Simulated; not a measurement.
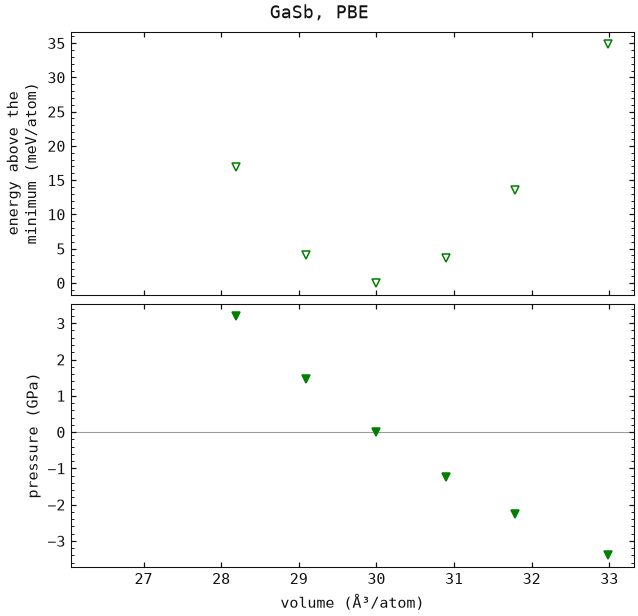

Plotted: energy above the minimum and pressure against volume for GaSb, space group F-43m (No. 216).

Cell as given: a = 4.394 Å, b = 4.394 Å, c = 4.394 Å, α = 60.00°, β = 60.00°, γ = 60.00°; 2 atoms.

Computed with an electronic-structure code: third-order Birch-Murnaghan fit to density functional energies at scaled volumes of the given relaxed cell, shape and atoms relaxed at each volume (as far as symmetry leaves them free); energies count from the fitted minimum; plane waves with PAW datasets, Γ-centred k mesh. Level: PBE, no spin polarisation.

```tsv
setting	value
wave cutoff	420 eV
k mesh	12×12×12
occupations	Gaussian
smearing width	0.1 eV
```

The points at volume 26.392 Å³/atom and 27.292 Å³/atom are left out of the plot. What values does the calculation give there?

| volume (Å³/atom) | energy above the minimum (meV/atom) | pressure (GPa) |
| --- | --- | --- |
| 26.392 | 76.9 | 7.75 |
| 27.292 | 40.5 | 5.27 |

Limits of the calculation: a crossing between the sampled k points may be missed; the gap is small or closes, and spin-orbit coupling could change it.

Wall-clock times with 2 atoms in the input, where recorded: PBE single point (7 runs), 5.3 to 7.4 s each on one thread of Intel Xeon Platinum 8259CL (Skylake/Cascade Lake); PBE cell relaxation, 9.5 s on 2 threads of AMD EPYC 9R45 (Zen 5). The times give a sense of scale, and aren't a controlled comparison. The hosts were shared with other jobs. The program was a development build.
